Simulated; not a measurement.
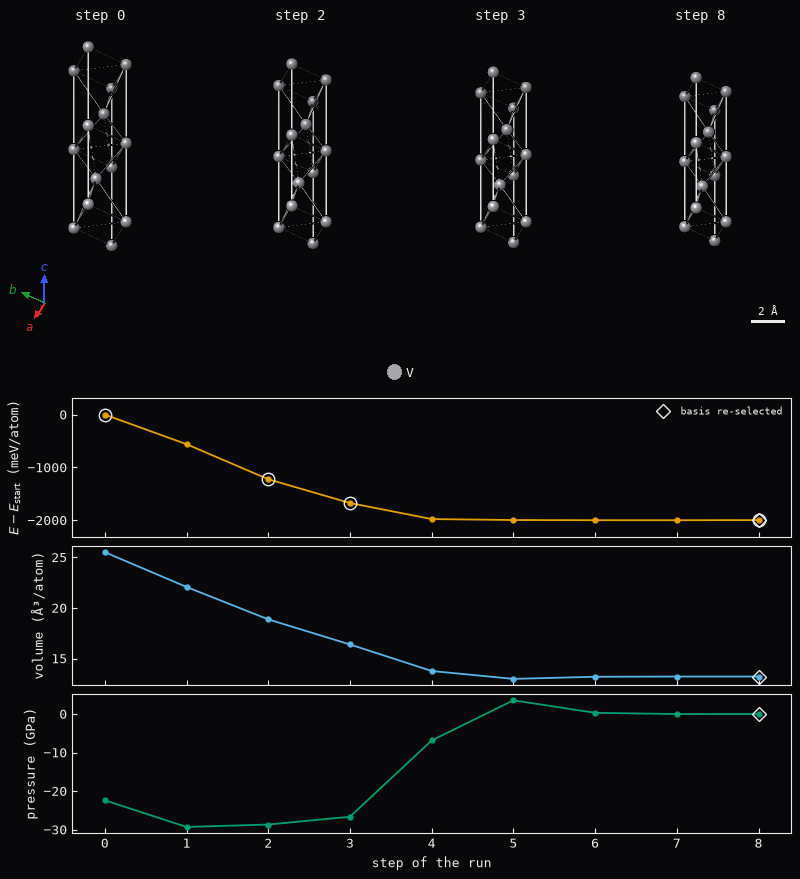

Frames of a relaxation of a crystal of V (a generated structure, set up in P6_3/mmc) (coarse preliminary run), marked on the history of the run. A ball-and-stick model of the cell of the calculation, seen from a free direction.

Case: Al → V on all its sites, cell and atoms relaxed.

Computed with DFT PBE+D3(BJ), scalar-relativistic, plane waves, PAW. Set-up: plane-wave cutoff 420 eV; k-point mesh 6 × 6 × 2; occupations gaussian; smearing width 0.1 eV; collinear spin; cell and atoms relaxed; force threshold 0.05 eV/Å; at most 60 steps.

> What happens along the run?

No atom moves by more than 0.005 Å relative to the cell. Cell: a = b 3.298 → 2.609 Å (−20.9 %), c 10.830 → 8.971 Å (−17.2 %). Volume −48.2 %. Some distances before and after: V–V 3.298 → 2.609 Å, V–V 3.310 → 2.702 Å. The space group stays P6_3/mmc (No. 194). Over 7 accepted moves (8 points after the start) the energy falls by 1997 meV per atom. All forces vanish by symmetry, so only the cell relaxes. The pressure goes from −22.39 to 0.00 GPa. The SCF was repeated once at an unchanged geometry on a basis and grid sized afresh for the cell, which shifted the energy by 2.4 meV per atom at most. The program noted that the starting moments weren't kept. Energy changes below include the shifts from bases selected anew. From step 0 to 2: volume −26.0 %, energy −1223 meV per atom. From step 2 to 3: volume −13.1 %, energy −450 meV per atom. From step 3 to 8: volume −19.3 %, energy −323 meV per atom.

The PBE+D3(BJ) cell relaxation behind this (4 atoms in its input) took 1.7 min (wall time) on one thread of Arm Neoverse V2, with a peak memory of 0.45 GiB. Launch command: `dft run input.yaml --threads 1 --pin off --max-ram 2560MiB --backend cpu --events-out ev --progress --plain --runs-dir out`. The host was shared, so the time is rough. The program was a development build.
